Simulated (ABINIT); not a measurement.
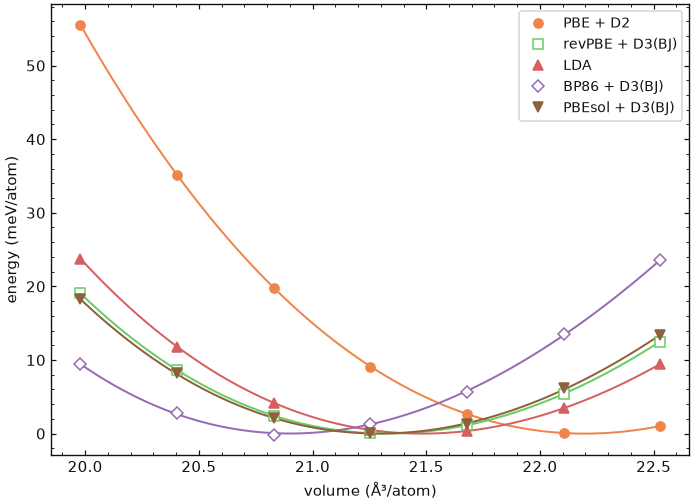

The plot gives the computed energy against volume, with one curve for each functional, for BeTe (space group F-43m).

Computed with ABINIT 10.8.3: plane-wave DFT, no spin polarisation; energies at scaled volumes of the given cell, shape and fractions fixed, counted from the fit's minimum, third-order Birch-Murnaghan fit. All runs: no spin polarisation.

- k mesh: 8×8×8
- occupations: Fermi–Dirac
- smearing width: 0.05 eV

Settings that differ: PBE + D2: wave cutoff 517 eV, potentials JTH-PAW-PBE-v2.0; revPBE + D3(BJ): wave cutoff 517 eV, potentials JTH-PAW-PBE-v2.0; LDA: wave cutoff 571 eV, potentials JTH-PAW-LDA-v2.0; BP86 + D3(BJ): wave cutoff 408 eV, potentials JTH-PAW-PBE-v2.0; PBEsol + D3(BJ): wave cutoff 517 eV, potentials JTH-PAW-PBE-v2.0.

Keep in mind: pressures at fixed basis lie under the slope of the energies; the cutoff is too low for a sound stress, which is left out (BP86 + D3(BJ)).

Run times: 5 timed runs behind this (inputs of 2 atoms) took 52 s to 2.4 min of wall time each (median 84 s), on one thread of Arm Neoverse N1 or Arm Neoverse V1. The hosts were shared, so the times are rough.
